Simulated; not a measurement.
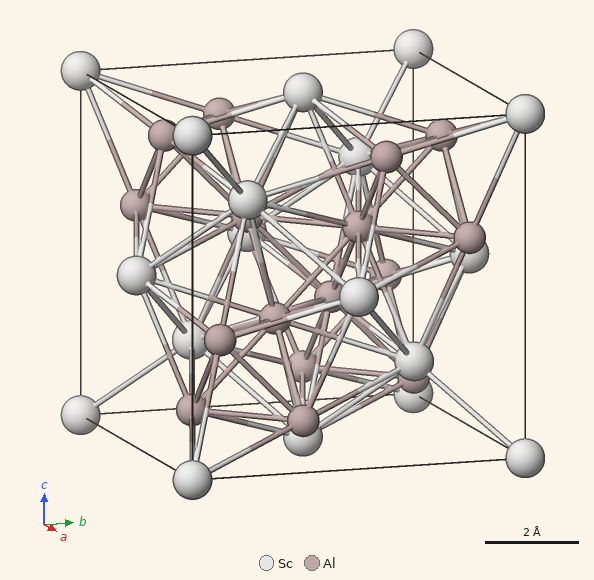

The crystal in a ball-and-stick representation, seen slightly off an axis. Thin lines show the conventional unit cell, with boundary atoms drawn in all their periodic places. Cell: a = 7.59 Å, b = 7.59 Å, c = 7.59 Å, α = 90.00°, β = 90.00°, γ = 90.00°.

Provenance: a structure listed in the Materials Project. Earlier steps of the study may have refined or changed the cell and positions. It was run through an electronic-structure code as a DFT input.

### Notes on the structure:

Chemical formula ScAl2. The symmetry is that of Fd-3m (No. 227), on a face-centred cubic lattice. Prototype: cubic Laves phase (C15, MgCu₂ type). It has 24 atoms to the cell (8 Sc, 16 Al). The Sc atoms are each bonded to twelve Al and four Sc (about 3.1 Å to Al, 3.3 Å to Sc). Al is coordinated by six Sc and six Al (about 3.1 Å to Sc, 2.7 Å to Al). The bonds build a three-dimensional framework.

Calculation details: DFT PBE, scalar-relativistic, plane waves, PAW; an energy cutoff of 420 eV, k-points about 0.14 Å⁻¹ apart, Gaussian smearing of 0.1 eV, no spin polarisation.

### What is the electronic character?

No gap: in this calculation bands cross the Fermi level.

### Predict the Bader charges.

Sc +1.24 e; Al -0.62 e.

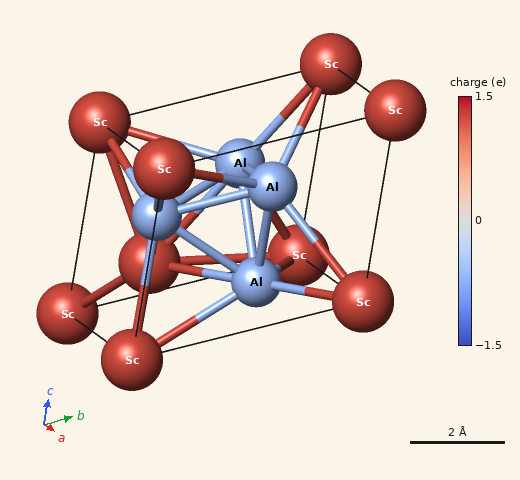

The atoms coloured by those charges. The run's cell of 6 atoms is drawn, so axes and origin can differ from the first picture.

### Is the structure in equilibrium?

Yes. All forces vanish to within 0.01 eV/Å. The pressure is 0.0 GPa, close to zero.

Time and hardware: the PBE single point behind this (6 atoms in its input) took 34 s (wall time) on one thread of Intel Xeon 6975P-C (Granite Rapids), with a peak memory of 0.51 GiB. Launch command: `dft run input.yaml --threads 1 --pin off --max-ram 2560MiB --backend cpu --events-out ev --progress --plain --runs-dir out`. The host was shared, so the time is rough. The program was a development build.
